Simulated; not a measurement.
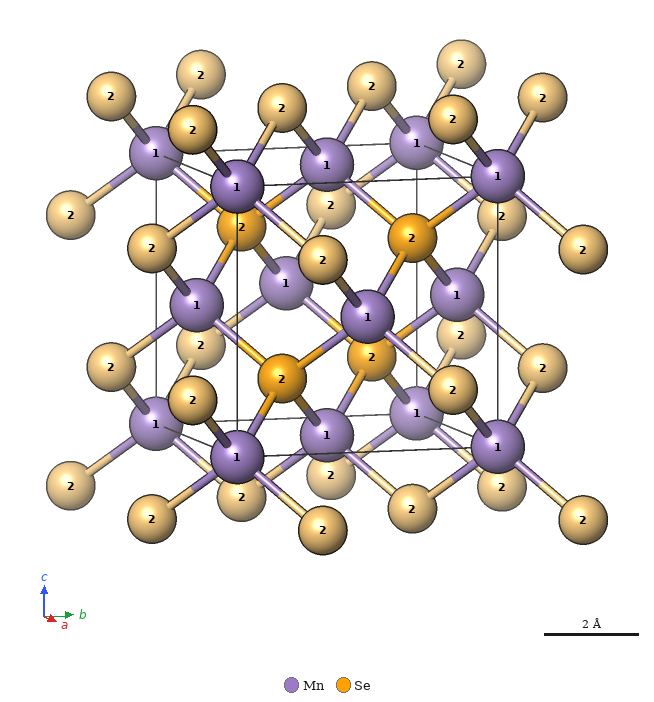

Fig. 1: The structure as given in the input (ball-and-stick view of the cell 4 times as large as that of the calculation, set on its symmetry axes, seen slightly off an axis; neighbours outside the cell are drawn fainter; atoms are numbered from 1 in the order of the input). Near neighbours in the crystal (not all of them lie inside the picture): Mn has 4 Se at 2.52 Å; Se has 4 Mn at 2.52 Å.

## Single-point calculation, with input and output: MnSe (part 1 of 2)

MnSe (2 atoms in the cell), computed with DFT, PBE, PAW with the program's default frozen-core files, scalar-relativistic, spin-polarised.

The structure derives from an entry of the Crystallography Open Database. It belongs to a series of runs on one base structure; here: field of 500 T on the spins, PAW files. Figures and captions count atoms from 1; the log counts them from 0 in places.

What the program printed
```
Engine: dft, aarch64-unknown-linux-gnu
Pseudopotentials: kind: paw
Pseudopotential: Mn, paw, valence charge 15, recommended cutoff 420 eV (normal), Mn.paw
Pseudopotential: Se, paw, valence charge 16, recommended cutoff 420 eV (normal), Se.paw
Functional definition: PBE
  parameter kappa = 0.804
  parameter beta = 0.06672455060314922
  exchange = pbe_x(kappa = kappa, mu = beta*pi^2/3)
  correlation = pbe_c(beta = beta)
Crystal: 2 atoms, lattice volume = 49.284 Å³
Basis set: ecut = 420 eV, 941 PW (Γ), exchange–correlation on 60×60×60 points (8 copies of the dense FFT grid, shifted against one another)
Bands: 22, of which v1, the nominal top of the filled ones, is band 16 counted from 1 (15 counted from 0)
Symmetry: 24 space group operations
Space group: F-43m (ITA 216), of the structure as read, at distance tolerance 3.7e-5 Å
Magnetic group: BNS 216.74 (UNI 1576), of the structure as read, at distance tolerance 3.7e-5 Å
k-points: 56 of 1331 (time reversal used)
Non-local potential: Mn, projectors of the file, l = 0: 3, l = 1: 2, l = 2: 3, l = 3: 1
Non-local potential: Se, projectors of the file, l = 0: 2, l = 1: 2, l = 2: 3, l = 3: 1
PAW form: soft (Blöchl's): semilocal exchange-correlation on the pseudo side does not see the compensation charge
PAW one-centre angular grid: Mn, 590 points (default); XC on 64 Gauss nodes
PAW one-centre angular grid: Se, 590 points (default); XC on 64 Gauss nodes
Initial density: superposition of atomic densities (chi_scale 0.1, normalization cell, long waves kept (reshape's long-wave potential 0.00 eV rms))
Starting moments: Σ|m| = 4.2 μB on 1 of 2 sites
Magnetic field: 500 T along the axis of the moments, on the spin alone (28.9419 meV per μB along it)
Initial wavefunctions: pseudopotential atomic-orbital guess
Functional: x = pbe(κ = 0.804, μ = 0.2195149727645171), c = pbe(β = 0.06672455060314922)
SCF iter   1: F=—  HF=-9373.547981 eV  |F-HF|=—  |Δ(HF+E_count)|=         —  Δρ=2.62e-1 (↑8.59e-2 ↓2.62e-1)  dr2=6.52e1  dr2_m=4.30e0  M=1.646 μB ∫|m|=2.249 μB  β_m=0.30  ethr=3.10e-3  ⟨swp⟩=5.1  Hψ=10335  notcnv=0
preconditioner: auto → Kerker (q_TF=auto, 2.525 Å⁻¹)  [metal: Δε(μ)=0.004 eV  Ē_g=9.365 eV  σ=0.030 eV  W_gap=0.03  n_scr=14 (ndim 8)  ℏωp=19.1 eV  f_vac=0.034  D(μ)=7.34/eV (n_scr^D=112)]
spin=Collinear: Kerker preconditioning applied to the charge; magnetization (m = ρ↑ − ρ↓) channel mixes plain (no charge-response kernel on spin).
SCF iter   2: F=—  HF=-9369.324777 eV  |F-HF|=—  |Δ(HF+E_count)|=    4.22e0  Δρ=5.42e-2 (↑4.38e-2 ↓5.42e-2)  dr2=2.46e0  dr2_m=9.86e-2  M=4.735 μB ∫|m|=4.736 μB  β_m=0.30  ethr=3.10e-3  ⟨swp⟩=3.8  Hψ=6704  notcnv=0  defer=172
Mixer restart at iter 2: flushing history
spin-set hold released at iteration 2 (the charge has settled, or the pull on large starting moments outlasts its swing): the magnetisation degrees of freedom join the quasi-Newton model from the next iteration; the mixer history was flushed
SCF iter   3: F=—  HF=-9368.676915 eV  |F-HF|=—  |Δ(HF+E_count)|=   6.48e-1  Δρ=3.17e-2 (↑1.69e-2 ↓3.17e-2)  dr2=3.51e-1  dr2_m=1.42e-1  M=4.795 μB ∫|m|=4.796 μB  β_m=0.39  ethr=3.10e-3  ⟨swp⟩=2.8  Hψ=5568  notcnv=0  defer=160
SCF iter   4: F=—  HF=-9368.667925 eV  |F-HF|=—  |Δ(HF+E_count)|=   8.99e-3  Δρ=1.52e-2 (↑1.37e-2 ↓1.52e-2)  dr2=9.72e-2  dr2_m=6.74e-2  M=4.848 μB ∫|m|=4.851 μB  β_m=0.69  ethr=1.13e-3  ⟨swp⟩=3.0  Hψ=5020  notcnv=0  defer=127
SCF iter   5: F=—  HF=-9368.694706 eV  |F-HF|=—  |Δ(HF+E_count)|=   2.68e-2  Δρ=3.57e-3 (↑1.76e-3 ↓3.57e-3)  dr2=1.54e-2  dr2_m=1.33e-3  M=4.936 μB ∫|m|=4.939 μB  β_m=0.84  ethr=3.14e-4  ⟨swp⟩=2.7  Hψ=4059  notcnv=0  defer=127
SCF iter   6: F=—  HF=-9368.696627 eV  |F-HF|=—  |Δ(HF+E_count)|=   1.92e-3  Δρ=1.97e-3 (↑8.62e-4 ↓1.97e-3)  dr2=3.07e-3  dr2_m=3.50e-4  M=4.940 μB ∫|m|=4.943 μB  β_m=0.91  ethr=4.97e-5  ⟨swp⟩=2.1  Hψ=3587  notcnv=0  defer=127
SCF iter   7: F=—  HF=-9368.697716 eV  |F-HF|=—  |Δ(HF+E_count)|=   1.09e-3  Δρ=5.78e-4 (↑5.27e-4 ↓5.78e-4)  dr2=1.07e-3  dr2_m=1.35e-6  M=4.938 μB ∫|m|=4.941 μB  β_m=0.96  ethr=9.89e-6  ⟨swp⟩=2.0  Hψ=4390  notcnv=0  defer=127
SCF iter   8: F=—  HF=-9368.698424 eV  |F-HF|=—  |Δ(HF+E_count)|=   7.08e-4  Δρ=3.34e-4 (↑3.34e-4 ↓1.86e-4)  dr2=1.00e-4  dr2_m=4.62e-6  M=4.939 μB ∫|m|=4.942 μB  β_m=0.80  ethr=3.45e-6  ⟨swp⟩=2.0  Hψ=4397  notcnv=0  defer=127
SCF iter   9: F=—  HF=-9368.698438 eV  |F-HF|=—  |Δ(HF+E_count)|=   1.34e-5  Δρ=1.60e-4 (↑1.60e-4 ↓8.22e-5)  dr2=1.08e-5  dr2_m=3.45e-6  M=4.940 μB ∫|m|=4.943 μB  β_m=0.90  ethr=3.24e-7  ⟨swp⟩=2.0  Hψ=3875  notcnv=0  defer=127
SCF iter  10: F=—  HF=-9368.698469 eV  |F-HF|=—  |Δ(HF+E_count)|=   3.17e-5  Δρ=2.87e-5 (↑1.83e-5 ↓2.87e-5)  dr2=9.25e-7  dr2_m=4.50e-8  M=4.940 μB ∫|m|=4.943 μB  β_m=0.95  ethr=3.47e-8  ⟨swp⟩=2.0  Hψ=3061  notcnv=0  defer=127
SCF iter  11: F=—  HF=-9368.698470 eV  |F-HF|=—  |Δ(HF+E_count)|=   6.92e-7  Δρ=7.89e-6 (↑6.69e-6 ↓7.89e-6)  dr2=1.25e-7  dr2_m=9.38e-10  M=4.940 μB ∫|m|=4.943 μB  β_m=0.97  ethr=2.98e-9  ⟨swp⟩=2.0  Hψ=3100  notcnv=0  defer=127
SCF iter  12: F=—  HF=-9368.698470 eV  |F-HF|=—  |Δ(HF+E_count)|=   2.41e-7  Δρ=2.37e-6 (↑1.84e-6 ↓2.37e-6)  dr2=1.39e-8  dr2_m=5.87e-10  M=4.940 μB ∫|m|=4.943 μB  β_m=0.99  ethr=4.03e-10  ⟨swp⟩=2.0  Hψ=3061  notcnv=0  defer=127
SCF iter  13: F=—  HF=-9368.698470 eV  |F-HF|=—  |Δ(HF+E_count)|=   1.88e-8  Δρ=1.34e-6 (↑1.34e-6 ↓8.56e-7)  dr2=2.92e-9  dr2_m=7.57e-11  M=4.940 μB ∫|m|=4.943 μB  β_m=0.99  ethr=4.47e-11  ⟨swp⟩=2.0  Hψ=2991  notcnv=0  defer=127
SCF iter  14: F=—  HF=-9368.698470 eV  |F-HF|=—  |Δ(HF+E_count)|=   2.12e-9  Δρ=9.57e-7 (↑9.57e-7 ↓7.03e-7)  dr2=9.92e-10  dr2_m=1.81e-11  M=4.940 μB ∫|m|=4.943 μB  β_m=0.86  ethr=9.40e-12  ⟨swp⟩=2.1  Hψ=3330  notcnv=0  defer=127
SCF iter  15: F=-9368.698470 eV  HF=-9368.698470 eV  |F-HF|=4.18e-11  |Δ(HF+E_count)|=  1.84e-10  Δρ=1.26e-7 (↑1.26e-7 ↓9.66e-8)  dr2=2.16e-11  dr2_m=6.49e-13  M=4.940 μB ∫|m|=4.943 μB  ethr=1.00e-12  ⟨swp⟩=6.8  Hψ=13272  notcnv=0
SCF 1 converged in 15 iterations: F = -9368.698470 eV  dr2 = 2.16e-11
  greatest PAW one-centre occupation: 1.003 electrons in one spin orbital (limit 2), on the Mn atom at site 0 (counted from 0), in its partial waves of l = 1
```

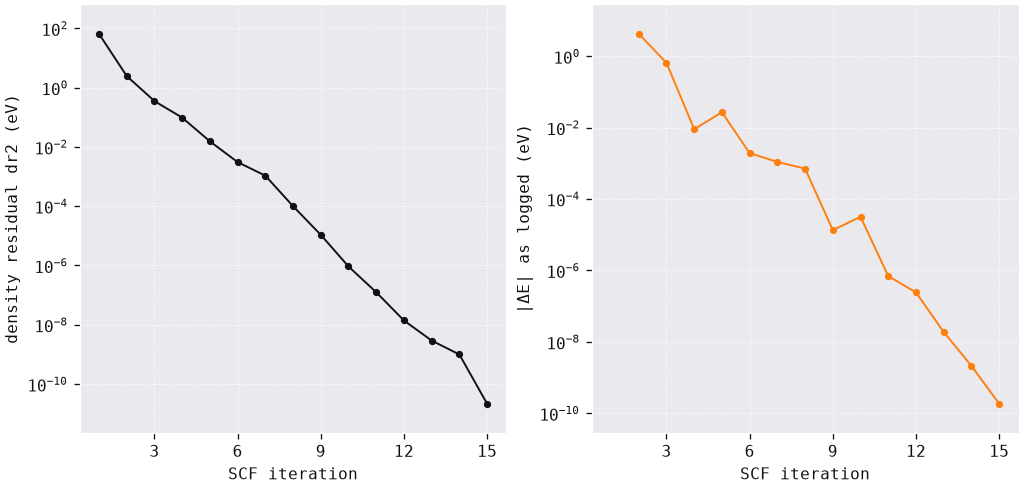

Fig. 2: Convergence of the self-consistent field: density residual dr2 and size of the energy change against the SCF iteration. The residual falls at every step.

```
SCF converged after 15 iterations
Magnetization: 4.9402 μB (17.9701 up, 13.0299 down)
Absolute magnetization: 4.9403 μB (∫|ρ↑−ρ↓|, with the PAW one-centre terms)
Spin contamination: 0.0183 ħ² per cell (⟨S²⟩ above its minimum at these occupations)
Per-site moments (μB) at R_I (Å): [(4.2261126944398635, 1.0395552440677456), (0.0976418688572842, 1.0395552440677456)]
Free energy (F): -9368.698470 eV
Harris-Foulkes:  -9368.698470 eV  (|F-HF|=4.18e-11)
Internal energy: -9368.695836 eV  (E = F + TS)
E sigma→0 (E₀):  -9368.697153 eV
Entropy (-TS):   -0.002635 eV (-1.317 meV/atom)
Fermi energy:    8.330067 eV
--- Per-component energies (eV) ---
  E_band       = -734.090518
  E_kinetic    = 417.926681
  E_local      = -5131.306878  (includes V_loc(G=0)·N_el)
  E_nonlocal   = -344.244097
  E_hartree    = 2326.042496
  E_xc         = -215.336116
  E_vxc        = -240.214780  (∫ρ·V_xc dr)
  E_paw        = -3217.282773  (= ΣΔE_a)
  E_vpaw       = -88.192954  (= ΣTr[D̂ρ^β])
  E_aug_tail   = -0.000639  (compensation charges beyond the density's cutoff)
  E_zeeman     = -0.142979  (= −μ_B·B·M)
  E_ewald      = -3204.351529
  E_smearing   = -0.002635  (= −TS)
  E_closure    = -0.000000  (closes the sum)
  Σ components = -9368.698470   (vs F -9368.698470, Δ=0.00e0)
--- Forces (eV/Å), atoms counted from 1 ---
  atom   1  Mn     0.00000000    -0.00000000     0.00000000
  atom   2  Se    -0.00000000     0.00000000    -0.00000000
  max |Σ_I F_I| component: 9.71e-17 eV/Å
--- Stress (GPa, compression-positive) ---
        3.030705       0.000000      -0.000000
       -0.000000       3.030705       0.000000
       -0.000000       0.000000       3.030705
  P = ⅓ Tr σ = 3.0307 GPa (30.307 kbar)
--- Band table (eV; the first three rows and the last of 112) ---
  k-point 0 ↑: bands = ["-73.7995", "-42.5513", "-42.5513", "-42.5513", "-39.4575", "-39.4575", "-39.4575", "-39.4538", "-39.4538", "-5.6979", "3.5914", "3.5914", "3.5914", "4.9785", "4.9785", "8.5789", "8.5789", "8.5789", "8.9179", "13.6956", "13.6956", "13.6956"]
  k-point 1 ↑: bands = ["-73.7995", "-42.5514", "-42.5514", "-42.5514", "-39.4576", "-39.4575", "-39.4575", "-39.4538", "-39.4538", "-5.6543", "3.5152", "3.6100", "3.6100", "4.9745", "4.9745", "7.8655", "8.4874", "8.4874", "9.5788", "13.6366", "13.8310", "13.8310"]
  k-point 2 ↑: bands = ["-73.7995", "-42.5516", "-42.5514", "-42.5514", "-39.4578", "-39.4575", "-39.4575", "-39.4538", "-39.4538", "-5.5337", "3.3182", "3.6581", "3.6581", "4.9707", "4.9707", "7.0051", "8.2542", "8.2542", "10.2387", "13.6788", "14.1187", "14.1187"]
  k-point 55 ↓: bands = ["-69.0664", "-39.3827", "-39.3826", "-39.3808", "-39.3760", "-39.3758", "-37.9069", "-37.9041", "-37.9035", "-4.6411", "4.0679", "4.3031", "5.1352", "8.3714", "8.8769", "9.3317", "9.6048", "10.0684", "14.0015", "15.0367", "15.7474", "16.3029"]
```

File rho_z.tsv
```
# z_ang	rho[e/angstrom^3]	rho_spin[e/angstrom^3]
# format = dft-planar-average/11
# lattice	0.000000000	2.910000000	2.910000000
# lattice	2.910000000	0.000000000	2.910000000
# lattice	2.910000000	2.910000000	0.000000000
# sites	2
# site	25	0.000000000	0.000000000	0.000000000
# site	34	1.455000000	1.455000000	1.455000000
0.000000	1.299635e0	3.645920e-1
0.137179	1.267789e0	3.422158e-1
0.274357	1.139543e0	2.832698e-1
0.411536	1.005736e0	2.098038e-1
0.548715	9.633975e-1	1.438960e-1
0.685894	1.063072e0	9.617439e-2
0.823072	1.258903e0	6.564982e-2
0.960251	1.409209e0	4.670442e-2
1.097430	1.374665e0	3.456636e-2
1.234608	1.142555e0	2.646874e-2
1.371787	8.274521e-1	2.084641e-2
1.508966	5.529358e-1	1.670134e-2
1.646145	3.676001e-1	1.343524e-2
1.783323	2.580698e-1	1.079862e-2
1.920502	1.950662e-1	8.765788e-3
2.057681	1.564833e-1	7.389332e-3
2.194859	1.291211e-1	6.748796e-3
2.332038	1.078425e-1	6.967489e-3
```

Run time: the run behind this (2 atoms in its input) took 20 s (wall time) on one thread of Arm Neoverse V1, with a peak memory of 0.41 GiB. The command was `dft run input.yaml --threads 1 --pin off --max-ram 3072MiB --backend cpu --events-out ev --progress --plain --runs-dir out`. The host was shared, and the program was a development build.
